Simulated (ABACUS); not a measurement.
ZrS3: geometry relaxation (part 3 of 4)

The same run, continued: ZrS3 (8 atoms in the cell); Kohn-Sham DFT of a periodic cell, PBEsol, SG15 ONCV 1.2 PBE, no spin polarisation (ABACUS 3.10.1); cutoff 897.98 eV, 4×5×2 k-mesh, fermi-dirac of 0.05 eV. The structure derives from a Materials Project entry.

Geometry of the input (Å; fractional positions):
```
5.1785  0.0000  0.0000
0.0000  3.6516  0.0000
-1.1882  0.0000  9.1208
Zr 0.7152  0.2500  0.3482
Zr 0.2848  0.7500  0.6518
S  0.4766  0.7500  0.1762
S  0.5234  0.2500  0.8238
S  0.7621  0.7500  0.5528
S  0.2379  0.2500  0.4472
S  0.1257  0.2500  0.8241
S  0.8743  0.7500  0.1759
```

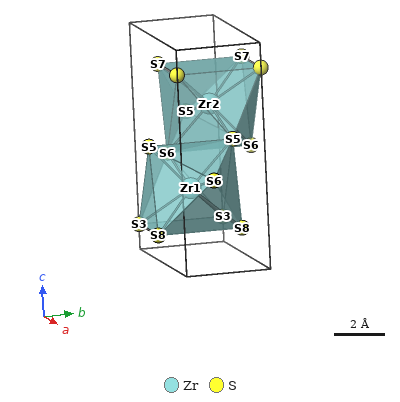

The geometry at step 18 of the log (polyhedral view of the cell of the calculation, seen slightly off an axis; polyhedra are completed across the faces of the cell; atoms are numbered from 1 in the order of the input).

**Trajectory as extended XYZ, continued**
```
8
Lattice="5.1509 -0.0000 0.0003 0.0000 3.6264 0.0000 -1.1813 0.0000 9.0749" Properties=species:S:1:pos:R:3:forces:R:3 step=4 energy=-4254.17647 pressure_GPa=-0.98
Zr    3.2729    0.9066    3.1648   -0.0039   0.0000   0.0454
Zr    0.6967    2.7198    5.9104    0.0039   0.0000  -0.0454
S     2.2185    2.7198    1.6211    0.2062   0.0000  -0.0187
S     1.7511    0.9066    7.4542   -0.2062   0.0000   0.0187
S     3.2727    2.7198    5.0255   -0.0004   0.0000   0.0720
S     0.6969    0.9066    4.0497    0.0004   0.0000  -0.0720
S    -0.3544    0.9066    7.4550    0.2013   0.0000   0.0178
S     4.3240    2.7198    1.6202   -0.2013   0.0000  -0.0178
8
Lattice="5.1400 -0.0000 0.0004 0.0000 3.6200 0.0000 -1.1787 0.0000 9.0647" Properties=species:S:1:pos:R:3:forces:R:3 step=5 energy=-4254.18090 pressure_GPa=-0.39
Zr    3.2659    0.9050    3.1631   -0.0037   0.0000   0.0746
Zr    0.6954    2.7150    5.9020    0.0037   0.0000  -0.0746
S     2.2142    2.7150    1.6237    0.1143   0.0000  -0.0714
S     1.7471    0.9050    7.4415   -0.1143   0.0000   0.0714
S     3.2658    2.7150    5.0237   -0.0001   0.0000   0.0669
S     0.6955    0.9050    4.0415    0.0001   0.0000  -0.0669
S    -0.3532    0.9050    7.4420    0.1091   0.0000   0.0701
S     4.3145    2.7150    1.6231   -0.1091   0.0000  -0.0701
8
Lattice="5.1329 0.0000 0.0004 0.0000 3.6171 0.0000 -1.1770 0.0000 9.0618" Properties=species:S:1:pos:R:3:forces:R:3 step=6 energy=-4254.18329 pressure_GPa=-0.04
Zr    3.2613    0.9043    3.1644   -0.0023   0.0000   0.0636
Zr    0.6945    2.7128    5.8978    0.0023   0.0000  -0.0636
S     2.2138    2.7128    1.6234   -0.0008   0.0000  -0.0837
S     1.7420    0.9043    7.4388    0.0008   0.0000   0.0837
S     3.2613    2.7128    5.0250    0.0003   0.0000   0.0513
S     0.6946    0.9043    4.0372   -0.0003   0.0000  -0.0513
S    -0.3502    0.9043    7.4391   -0.0055   0.0000   0.0808
S     4.3060    2.7128    1.6231    0.0055   0.0000  -0.0808
8
Lattice="5.1294 0.0000 0.0004 0.0000 3.6164 0.0000 -1.1762 0.0000 9.0629" Properties=species:S:1:pos:R:3:forces:R:3 step=7 energy=-4254.18437 pressure_GPa=0.03
Zr    3.2590    0.9041    3.1668   -0.0009   0.0000   0.0297
Zr    0.6942    2.7123    5.8966    0.0009   0.0000  -0.0297
S     2.2140    2.7123    1.6218   -0.0579   0.0000  -0.0706
S     1.7392    0.9041    7.4416    0.0579   0.0000   0.0706
S     3.2591    2.7123    5.0276    0.0006   0.0000   0.0340
S     0.6941    0.9041    4.0358   -0.0006   0.0000  -0.0340
S    -0.3484    0.9041    7.4418   -0.0619   0.0000   0.0666
S     4.3017    2.7123    1.6216    0.0619   0.0000  -0.0666
8
Lattice="5.1257 0.0000 0.0005 0.0000 3.6158 0.0000 -1.1753 0.0000 9.0651" Properties=species:S:1:pos:R:3:forces:R:3 step=8 energy=-4254.18531 pressure_GPa=0.01
Zr    3.2566    0.9040    3.1697    0.0001   0.0000  -0.0228
Zr    0.6938    2.7119    5.8959   -0.0001   0.0000   0.0228
S     2.2127    2.7119    1.6194   -0.0727   0.0000  -0.0461
S     1.7377    0.9040    7.4462    0.0727   0.0000   0.0461
S     3.2568    2.7119    5.0312    0.0007   0.0000   0.0105
S     0.6936    0.9040    4.0344   -0.0007   0.0000  -0.0105
S    -0.3481    0.9040    7.4463   -0.0759   0.0000   0.0415
S     4.2985    2.7119    1.6193    0.0759   0.0000  -0.0415
8
Lattice="5.1217 0.0000 0.0005 0.0000 3.6148 -0.0000 -1.1743 0.0000 9.0671" Properties=species:S:1:pos:R:3:forces:R:3 step=9 energy=-4254.18601 pressure_GPa=-0.06
Zr    3.2540    0.9037    3.1716    0.0010   0.0000  -0.0701
Zr    0.6933    2.7111    5.8959   -0.0010   0.0000   0.0701
S     2.2098    2.7111    1.6168   -0.0460   0.0000  -0.0219
S     1.7376    0.9037    7.4507    0.0460   0.0000   0.0219
S     3.2543    2.7111    5.0346    0.0007   0.0000  -0.0152
S     0.6931    0.9037    4.0330   -0.0007   0.0000   0.0152
S    -0.3492    0.9037    7.4505   -0.0488   0.0000   0.0175
S     4.2965    2.7111    1.6170    0.0488   0.0000  -0.0175
8
Lattice="5.1183 0.0000 0.0005 0.0000 3.6136 0.0000 -1.1735 0.0000 9.0683" Properties=species:S:1:pos:R:3:forces:R:3 step=10 energy=-4254.18646 pressure_GPa=-0.12
Zr    3.2518    0.9034    3.1717    0.0013   0.0000  -0.0866
Zr    0.6930    2.7102    5.8971   -0.0013   0.0000   0.0866
S     2.2066    2.7102    1.6149   -0.0073   0.0000  -0.0091
S     1.7382    0.9034    7.4539    0.0073   0.0000   0.0091
S     3.2522    2.7102    5.0367    0.0005   0.0000  -0.0343
S     0.6926    0.9034    4.0321   -0.0005   0.0000   0.0343
S    -0.3508    0.9034    7.4534   -0.0100   0.0000   0.0055
S     4.2956    2.7102    1.6154    0.0100   0.0000  -0.0055
8
Lattice="5.1145 0.0000 0.0006 0.0000 3.6122 0.0000 -1.1725 0.0000 9.0694" Properties=species:S:1:pos:R:3:forces:R:3 step=11 energy=-4254.18685 pressure_GPa=-0.17
Zr    3.2494    0.9030    3.1701    0.0011   0.0000  -0.0774
Zr    0.6925    2.7091    5.8999   -0.0011   0.0000   0.0774
S     2.2031    2.7091    1.6130    0.0280   0.0000  -0.0035
S     1.7388    0.9030    7.4570   -0.0280   0.0000   0.0035
S     3.2498    2.7091    5.0380    0.0004   0.0000  -0.0508
S     0.6921    0.9030    4.0320   -0.0004   0.0000   0.0508
S    -0.3526    0.9030    7.4562    0.0270   0.0000  -0.0008
S     4.2945    2.7091    1.6138   -0.0270   0.0000   0.0008
8
Lattice="5.1098 0.0000 0.0006 0.0000 3.6105 -0.0000 -1.1714 0.0000 9.0708" Properties=species:S:1:pos:R:3:forces:R:3 step=12 energy=-4254.18736 pressure_GPa=-0.18
Zr    3.2465    0.9026    3.1668    0.0000   0.0000  -0.0393
Zr    0.6919    2.7079    5.9046    0.0000   0.0000   0.0393
S     2.1995    2.7079    1.6105    0.0459   0.0000  -0.0053
S     1.7390    0.9026    7.4609   -0.0459   0.0000   0.0053
S     3.2470    2.7079    5.0384   -0.0005   0.0000  -0.0622
S     0.6915    0.9026    4.0330    0.0005   0.0000   0.0622
S    -0.3542    0.9026    7.4596    0.0440   0.0000   0.0042
S     4.2926    2.7079    1.6118   -0.0440   0.0000  -0.0042
8
Lattice="5.1043 0.0000 0.0007 0.0000 3.6088 -0.0000 -1.1700 0.0000 9.0728" Properties=species:S:1:pos:R:3:forces:R:3 step=13 energy=-4254.18782 pressure_GPa=-0.16
Zr    3.2431    0.9022    3.1626   -0.0004   0.0000   0.0081
Zr    0.6912    2.7066    5.9108    0.0004   0.0000  -0.0081
S     2.1962    2.7066    1.6071    0.0412   0.0000  -0.0069
S     1.7382    0.9022    7.4664   -0.0412   0.0000   0.0069
S     3.2436    2.7066    5.0378   -0.0012   0.0000  -0.0653
S     0.6907    0.9022    4.0356    0.0012   0.0000   0.0653
S    -0.3551    0.9022    7.4645    0.0384   0.0000   0.0091
S     4.2895    2.7066    1.6090   -0.0384   0.0000  -0.0091
8
Lattice="5.1011 0.0000 0.0007 0.0000 3.6080 -0.0000 -1.1692 0.0000 9.0738" Properties=species:S:1:pos:R:3:forces:R:3 step=14 energy=-4254.18812 pressure_GPa=-0.11
Zr    3.2411    0.9020    3.1600   -0.0003   0.0000   0.0348
Zr    0.6909    2.7060    5.9145    0.0003   0.0000  -0.0348
S     2.1950    2.7060    1.6048    0.0164   0.0000  -0.0089
S     1.7370    0.9020    7.4697   -0.0164   0.0000   0.0089
S     3.2416    2.7060    5.0360   -0.0015   0.0000  -0.0524
S     0.6903    0.9020    4.0385    0.0015   0.0000   0.0524
S    -0.3550    0.9020    7.4676    0.0137   0.0000   0.0131
S     4.2869    2.7060    1.6069   -0.0137   0.0000  -0.0131
8
Lattice="5.0991 -0.0000 0.0008 -0.0000 3.6077 -0.0000 -1.1687 -0.0000 9.0739" Properties=species:S:1:pos:R:3:forces:R:3 step=15 energy=-4254.18832 pressure_GPa=-0.05
Zr    3.2398    0.9019    3.1588    0.0003   0.0000   0.0378
Zr    0.6906    2.7058    5.9159   -0.0003   0.0000  -0.0378
S     2.1947    2.7058    1.6030   -0.0095   0.0000  -0.0079
S     1.7358    0.9019    7.4716    0.0095   0.0000   0.0079
S     3.2403    2.7058    5.0333   -0.0013   0.0000  -0.0297
S     0.6901    0.9019    4.0413    0.0013   0.0000   0.0297
S    -0.3545    0.9019    7.4694   -0.0118   0.0000   0.0117
S     4.2849    2.7058    1.6053    0.0118   0.0000  -0.0117
8
Lattice="5.0984 -0.0000 0.0008 -0.0000 3.6077 -0.0000 -1.1685 -0.0000 9.0730" Properties=species:S:1:pos:R:3:forces:R:3 step=16 energy=-4254.18843 pressure_GPa=-0.02
Zr    3.2394    0.9019    3.1588    0.0010   0.0000   0.0188
Zr    0.6905    2.7058    5.9150   -0.0010   0.0000  -0.0188
S     2.1946    2.7058    1.6023   -0.0160   0.0000  -0.0041
S     1.7353    0.9019    7.4715    0.0160   0.0000   0.0041
S     3.2398    2.7058    5.0310   -0.0009   0.0000  -0.0095
S     0.6901    0.9019    4.0427    0.0009   0.0000   0.0095
S    -0.3543    0.9019    7.4693   -0.0179   0.0000   0.0073
S     4.2842    2.7058    1.6044    0.0179   0.0000  -0.0073
8
Lattice="5.0980 -0.0000 0.0008 -0.0000 3.6078 -0.0000 -1.1684 -0.0000 9.0717" Properties=species:S:1:pos:R:3:forces:R:3 step=17 energy=-4254.18848 pressure_GPa=-0.01
Zr    3.2392    0.9020    3.1589    0.0011   0.0000   0.0042
Zr    0.6905    2.7059    5.9136   -0.0011   0.0000  -0.0042
S     2.1943    2.7059    1.6019   -0.0121   0.0000  -0.0033
S     1.7354    0.9020    7.4706    0.0121   0.0000   0.0033
S     3.2396    2.7059    5.0293   -0.0007   0.0000   0.0049
S     0.6901    0.9020    4.0432    0.0007   0.0000  -0.0049
S    -0.3545    0.9020    7.4686   -0.0137   0.0000   0.0062
S     4.2841    2.7059    1.6039    0.0137   0.0000  -0.0062
8
Lattice="5.0973 -0.0000 0.0008 -0.0000 3.6078 -0.0000 -1.1682 -0.0000 9.0707" Properties=species:S:1:pos:R:3:forces:R:3 step=18 energy=-4254.18849 pressure_GPa=-0.01
Zr    3.2388    0.9020    3.1588    0.0016   0.0000  -0.0096
Zr    0.6904    2.7059    5.9127   -0.0016   0.0000   0.0096
S     2.1936    2.7059    1.6013   -0.0008   0.0000   0.0002
S     1.7355    0.9020    7.4702    0.0008   0.0000  -0.0002
S     3.2391    2.7059    5.0283   -0.0003   0.0000   0.0103
S     0.6900    0.9020    4.0432    0.0003   0.0000  -0.0103
S    -0.3549    0.9020    7.4682   -0.0021   0.0000   0.0024
S     4.2841    2.7059    1.6033    0.0021   0.0000  -0.0024
8
Lattice="5.0969 -0.0000 0.0008 -0.0000 3.6080 -0.0000 -1.1681 -0.0000 9.0698" Properties=species:S:1:pos:R:3:forces:R:3 step=19 energy=-4254.18850 pressure_GPa=-0.02
Zr    3.2386    0.9020    3.1585    0.0016   0.0000  -0.0131
Zr    0.6903    2.7060    5.9121   -0.0016   0.0000   0.0131
S     2.1932    2.7060    1.6010    0.0054   0.0000   0.0010
S     1.7357    0.9020    7.4696   -0.0054   0.0000  -0.0010
S     3.2389    2.7060    5.0279   -0.0003   0.0000   0.0102
S     0.6900    0.9020    4.0427    0.0003   0.0000  -0.0102
S    -0.3552    0.9020    7.4677    0.0042   0.0000   0.0016
S     4.2841    2.7060    1.6029   -0.0042   0.0000  -0.0016
8
Lattice="5.0955 -0.0000 0.0009 -0.0000 3.6088 -0.0000 -1.1676 -0.0000 9.0660" Properties=species:S:1:pos:R:3:forces:R:3 step=20 energy=-4254.18855 pressure_GPa=-0.04
Zr    3.2379    0.9022    3.1568    0.0014   0.0000  -0.0181
Zr    0.6900    2.7066    5.9101   -0.0014   0.0000   0.0181
S     2.1919    2.7066    1.5997    0.0213   0.0000   0.0019
S     1.7360    0.9022    7.4672   -0.0213   0.0000  -0.0019
S     3.2379    2.7066    5.0260   -0.0001   0.0000   0.0076
S     0.6900    0.9022    4.0409    0.0001   0.0000  -0.0076
S    -0.3559    0.9022    7.4656    0.0205   0.0000  -0.0001
S     4.2838    2.7066    1.6012   -0.0205   0.0000   0.0001
8
Lattice="5.0937 -0.0000 0.0011 -0.0000 3.6102 -0.0000 -1.1669 -0.0000 9.0603" Properties=species:S:1:pos:R:3:forces:R:3 step=21 energy=-4254.18861 pressure_GPa=-0.05
Zr    3.2372    0.9026    3.1539    0.0008   0.0000  -0.0179
Zr    0.6896    2.7077    5.9074   -0.0008   0.0000   0.0179
S     2.1908    2.7077    1.5979    0.0305   0.0000   0.0013
S     1.7360    0.9026    7.4635   -0.0305   0.0000  -0.0013
S     3.2368    2.7077    5.0231    0.0001   0.0000   0.0043
S     0.6900    0.9026    4.0382   -0.0001   0.0000  -0.0043
S    -0.3565    0.9026    7.4625    0.0304   0.0000  -0.0007
S     4.2833    2.7077    1.5988   -0.0304   0.0000   0.0007
8
Lattice="5.0916 -0.0000 0.0013 -0.0000 3.6127 -0.0000 -1.1660 -0.0000 9.0515" Properties=species:S:1:pos:R:3:forces:R:3 step=22 energy=-4254.18868 pressure_GPa=-0.05
Zr    3.2365    0.9032    3.1495    0.0005   0.0000  -0.0123
Zr    0.6891    2.7095    5.9033   -0.0005   0.0000   0.0123
S     2.1899    2.7095    1.5952    0.0280   0.0000  -0.0020
S     1.7357    0.9032    7.4576   -0.0280   0.0000   0.0020
S     3.2355    2.7095    5.0185    0.0007   0.0000   0.0010
S     0.6901    0.9032    4.0343   -0.0007   0.0000  -0.0010
S    -0.3567    0.9032    7.4575    0.0287   0.0000   0.0008
S     4.2823    2.7095    1.5953   -0.0287   0.0000  -0.0008
8
Lattice="5.0905 -0.0000 0.0015 -0.0000 3.6144 -0.0000 -1.1654 -0.0000 9.0456" Properties=species:S:1:pos:R:3:forces:R:3 step=23 energy=-4254.18872 pressure_GPa=-0.04
Zr    3.2363    0.9036    3.1464   -0.0003   0.0000  -0.0037
Zr    0.6888    2.7108    5.9007    0.0003   0.0000   0.0037
S     2.1899    2.7108    1.5933    0.0130   0.0000  -0.0048
S     1.7351    0.9036    7.4538   -0.0130   0.0000   0.0048
S     3.2349    2.7108    5.0152    0.0008   0.0000   0.0003
S     0.6902    0.9036    4.0319   -0.0008   0.0000  -0.0003
S    -0.3563    0.9036    7.4543    0.0142   0.0000   0.0027
S     4.2814    2.7108    1.5928   -0.0142   0.0000  -0.0027
8
Lattice="5.0908 -0.0000 0.0015 -0.0000 3.6147 -0.0000 -1.1654 -0.0000 9.0446" Properties=species:S:1:pos:R:3:forces:R:3 step=24 energy=-4254.18874 pressure_GPa=-0.03
Zr    3.2365    0.9037    3.1459   -0.0006   0.0000   0.0000
Zr    0.6889    2.7111    5.9002    0.0006   0.0000   0.0000
S     2.1905    2.7111    1.5930    0.0017   0.0000  -0.0059
S     1.7349    0.9037    7.4531   -0.0017   0.0000   0.0059
S     3.2351    2.7111    5.0146    0.0008   0.0000   0.0013
S     0.6903    0.9037    4.0315   -0.0008   0.0000  -0.0013
S    -0.3558    0.9037    7.4537    0.0026   0.0000   0.0040
S     4.2812    2.7111    1.5925   -0.0026   0.0000  -0.0040
8
Lattice="5.0911 -0.0000 0.0016 -0.0000 3.6147 -0.0000 -1.1654 -0.0000 9.0444" Properties=species:S:1:pos:R:3:forces:R:3 step=25 energy=-4254.18876 pressure_GPa=-0.02
Zr    3.2368    0.9037    3.1459   -0.0013   0.0000   0.0018
Zr    0.6890    2.7110    5.9001    0.0013   0.0000  -0.0018
S     2.1910    2.7110    1.5929   -0.0049   0.0000  -0.0061
S     1.7348    0.9037    7.4531    0.0049   0.0000   0.0061
S     3.2354    2.7110    5.0145    0.0003   0.0000   0.0023
S     0.6904    0.9037    4.0315   -0.0003   0.0000  -0.0023
S    -0.3554    0.9037    7.4536   -0.0043   0.0000   0.0047
S     4.2812    2.7110    1.5924    0.0043   0.0000  -0.0047
8
Lattice="5.0918 -0.0000 0.0018 -0.0000 3.6144 -0.0000 -1.1652 -0.0000 9.0434" Properties=species:S:1:pos:R:3:forces:R:3 step=26 energy=-4254.18879 pressure_GPa=-0.01
Zr    3.2373    0.9036    3.1455   -0.0015   0.0000   0.0035
Zr    0.6893    2.7108    5.8996    0.0015   0.0000  -0.0035
S     2.1917    2.7108    1.5923   -0.0123   0.0000  -0.0059
S     1.7349    0.9036    7.4528    0.0123   0.0000   0.0059
S     3.2361    2.7108    5.0142    0.0002   0.0000   0.0036
S     0.6906    0.9036    4.0310   -0.0002   0.0000  -0.0036
S    -0.3548    0.9036    7.4531   -0.0127   0.0000   0.0055
S     4.2814    2.7108    1.5920    0.0127   0.0000  -0.0055
8
Lattice="5.0931 -0.0000 0.0023 -0.0000 3.6139 -0.0000 -1.1646 -0.0000 9.0392" Properties=species:S:1:pos:R:3:forces:R:3 step=27 energy=-4254.18880 pressure_GPa=0.01
Zr    3.2383    0.9035    3.1439   -0.0019   0.0000   0.0059
Zr    0.6901    2.7104    5.8975    0.0019   0.0000  -0.0059
S     2.1930    2.7104    1.5904   -0.0221   0.0000  -0.0048
S     1.7355    0.9035    7.4511    0.0221   0.0000   0.0048
S     3.2374    2.7104    5.0126    0.0000   0.0000   0.0053
S     0.6910    0.9035    4.0289    0.0000   0.0000  -0.0053
S    -0.3535    0.9035    7.4511   -0.0246   0.0000   0.0066
S     4.2820    2.7104    1.5904    0.0246   0.0000  -0.0066
8
Lattice="5.0948 -0.0000 0.0032 -0.0000 3.6131 -0.0000 -1.1633 -0.0000 9.0297" Properties=species:S:1:pos:R:3:forces:R:3 step=28 energy=-4254.18882 pressure_GPa=0.02
Zr    3.2399    0.9033    3.1403   -0.0027   0.0000   0.0073
Zr    0.6915    2.7098    5.8927    0.0027   0.0000  -0.0073
S     2.1947    2.7098    1.5863   -0.0275   0.0000  -0.0019
S     1.7368    0.9033    7.4467    0.0275   0.0000   0.0019
S     3.2396    2.7098    5.0089   -0.0006   0.0000   0.0063
S     0.6919    0.9033    4.0241    0.0006   0.0000  -0.0063
S    -0.3517    0.9033    7.4463   -0.0335   0.0000   0.0077
S     4.2832    2.7098    1.5866    0.0335   0.0000  -0.0077
8
Lattice="5.0963 -0.0000 0.0045 -0.0000 3.6123 -0.0000 -1.1615 -0.0000 9.0156" Properties=species:S:1:pos:R:3:forces:R:3 step=29 energy=-4254.18881 pressure_GPa=0.02
Zr    3.2417    0.9031    3.1346   -0.0032   0.0000   0.0057
Zr    0.6931    2.7093    5.8855    0.0032   0.0000  -0.0057
S     2.1961    2.7093    1.5803   -0.0209   0.0000   0.0021
S     1.7387    0.9031    7.4398    0.0209   0.0000  -0.0021
S     3.2419    2.7093    5.0034   -0.0014   0.0000   0.0051
S     0.6930    0.9031    4.0167    0.0014   0.0000  -0.0051
S    -0.3501    0.9031    7.4391   -0.0300   0.0000   0.0080
S     4.2849    2.7093    1.5810    0.0300   0.0000  -0.0080
8
Lattice="5.0964 -0.0000 0.0053 -0.0000 3.6121 -0.0000 -1.1602 -0.0000 9.0056" Properties=species:S:1:pos:R:3:forces:R:3 step=30 energy=-4254.18876 pressure_GPa=0.01
Zr    3.2423    0.9030    3.1305   -0.0017   0.0000   0.0021
Zr    0.6940    2.7091    5.8803    0.0017   0.0000  -0.0021
S     2.1962    2.7091    1.5763   -0.0054   0.0000   0.0047
S     1.7401    0.9030    7.4345    0.0054   0.0000  -0.0047
S     3.2427    2.7091    4.9994   -0.0012   0.0000   0.0021
S     0.6935    0.9030    4.0114    0.0012   0.0000  -0.0021
S    -0.3497    0.9030    7.4341   -0.0146   0.0000   0.0063
S     4.2860    2.7091    1.5768    0.0146   0.0000  -0.0063
8
Lattice="5.0959 -0.0000 0.0052 -0.0000 3.6123 -0.0000 -1.1601 -0.0000 9.0044" Properties=species:S:1:pos:R:3:forces:R:3 step=31 energy=-4254.18875 pressure_GPa=0.00
Zr    3.2420    0.9031    3.1299   -0.0001   0.0000  -0.0002
Zr    0.6938    2.7092    5.8797    0.0001   0.0000   0.0002
S     2.1957    2.7092    1.5760    0.0030   0.0000   0.0044
S     1.7401    0.9031    7.4337   -0.0030   0.0000  -0.0044
S     3.2423    2.7092    4.9989   -0.0008   0.0000   0.0003
S     0.6935    0.9031    4.0108    0.0008   0.0000  -0.0003
S    -0.3503    0.9031    7.4335   -0.0042   0.0000   0.0047
S     4.2861    2.7092    1.5761    0.0042   0.0000  -0.0047
```

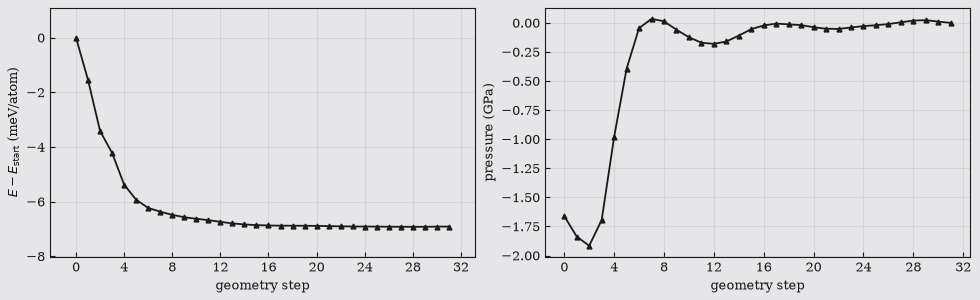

Progress of the relaxation, step by step (steps are counted from 0).

The PBEsol cell relaxation behind this (8 atoms in its input) took 19 min (wall time) on 4 MPI ranks of Intel Xeon 6975P-C (Granite Rapids). The host was shared with other jobs.
